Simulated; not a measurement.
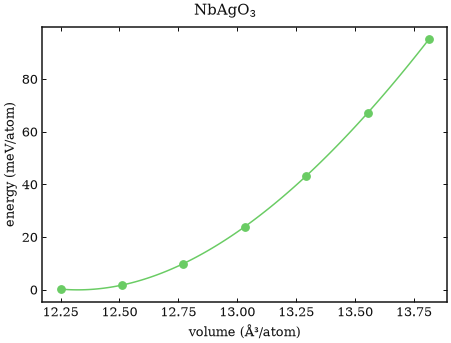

The figure shows the energy against volume for NbAgO₃, space group Pm-3m (No. 221).

Starting cell:
```yaml
crystal:
  lattice:
    - [4.02399, 0.00000, 0.00000]
    - [0.00000, 4.02399, 0.00000]
    - [0.00000, 0.00000, 4.02399]
  atoms:
    - { symbol: Ag, position: [0.50000, 0.50000, 0.50000] }
    - { symbol: Nb, position: [0.00000, 0.00000, 0.00000] }
    - { symbol: O, position: [0.00000, 0.00000, 0.50000] }
    - { symbol: O, position: [0.00000, 0.50000, 0.00000] }
    - { symbol: O, position: [0.50000, 0.00000, 0.00000] }
```

How it was computed, with an electronic-structure code: all-electron LAPW DFT, no spin polarisation; energies at scaled volumes of the given cell, shape and fractions fixed, counted from the fit's minimum, third-order Birch-Murnaghan fit. Level: PBEsol.

k mesh 7×7×7; occupations Fermi–Dirac; smearing width 0.05 eV; potentials all electron LAPW, scalar relativistic; program settings basis error eV/atom 0.001.

This calculation gives: equilibrium volume 12.32 Å³/atom and bulk modulus 209 GPa.

Now Ag is replaced by Sr on all its sites, which gives SrNbO₃ in the same structure. What happens?

The equilibrium volume rises from 12.32 to 12.96 Å³/atom (+5.2 %) and the bulk modulus falls from 209 to 189 GPa (−10 %).

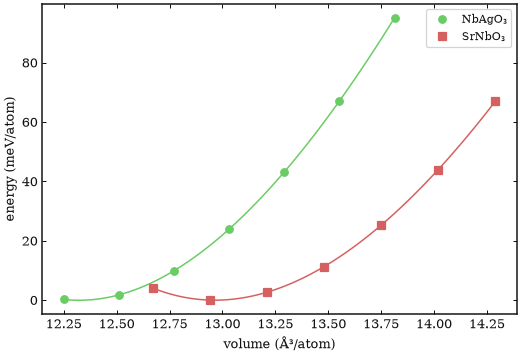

The two results together.

V0 and the bulk modulus come from third-order Birch–Murnaghan fits.

Of two timed runs behind this (PBEsol equation of state; inputs of 5 atoms), the shorter needed 34 s of wall time and the longer 68 s, on 4 threads of Arm Neoverse V2 or Intel Xeon 6975P-C (Granite Rapids). The hosts were shared, and the program was a development build.
